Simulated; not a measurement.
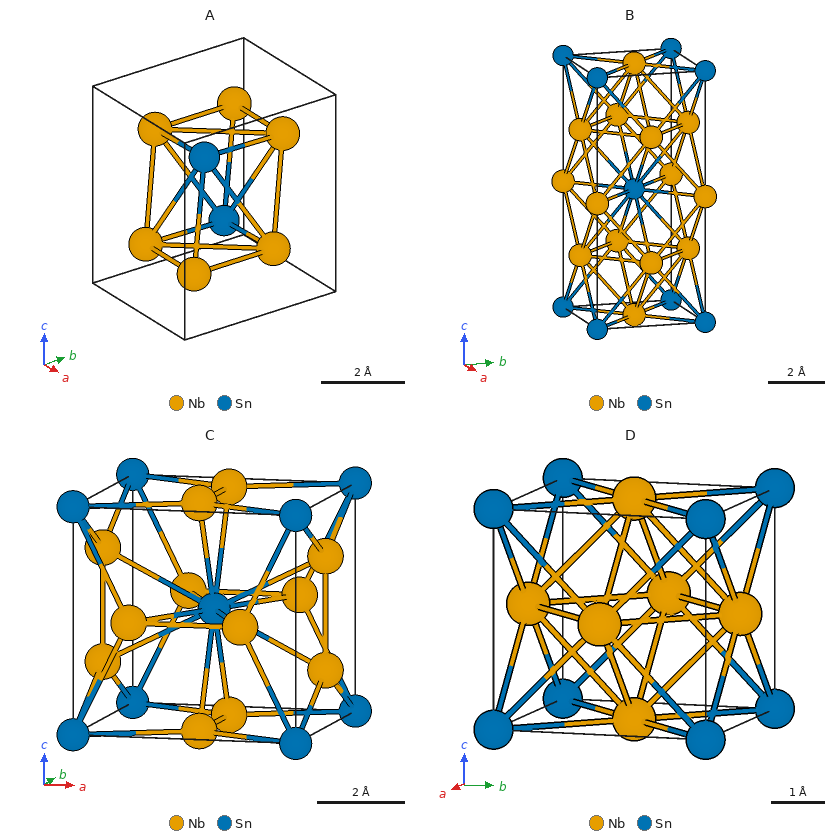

Four structures of Nb₃Sn, each relaxed to rest (conventional cells in solid outline, small ones repeated, each panel with its own scale). Method: DFT PBE, scalar-relativistic, plane waves, PAW, without spin polarisation.

Give the type and space group of each panel.

Answer. A: 8 atoms a cell on a primitive hexagonal lattice, P6_3/mmc; B: 8 atoms a cell on a body-centred tetragonal lattice, I4/mmm; C: Cr₃Si (A15) type, Pm-3n; D: Cu₃Au (L1₂) type, Pm-3m.

Which of these is lowest in energy, and how far above it do the others lie?

Answer. C, then D (+94 meV/atom), A (+109 meV/atom) and B (+170 meV/atom), energies at zero smearing.

Collect the results in a table.

Answer.
| panel | structure | E − E(lowest) (meV/atom) | volume (Å³/atom) | gap (eV) |
| --- | --- | --- | --- | --- |
| C | Pm-3n | 0 | 18.8 | metal |
| D | Pm-3m | 94 | 18.8 | metal |
| A | P6_3/mmc | 109 | 19.1 | metal |
| B | I4/mmm | 170 | 19.0 | metal |

Some of these may be structure types tried for this composition rather than known phases, and the most stable form need not be among them. Gaps are taken on the k-mesh, the band path or extra points of each run.

Run times: 4 timed runs behind this (PBE cell relaxation; inputs of 4 to 8 atoms) took 47 s to 2 min of wall time each, on 1 to 2 threads of various Arm Neoverse and Intel Xeon processors. Launch command of the longest: `dft run input.yaml --threads 1 --pin off --max-ram 2560MiB --backend cpu --events-out ev --progress --plain --runs-dir out`. The hosts were shared, and the program was a development build.
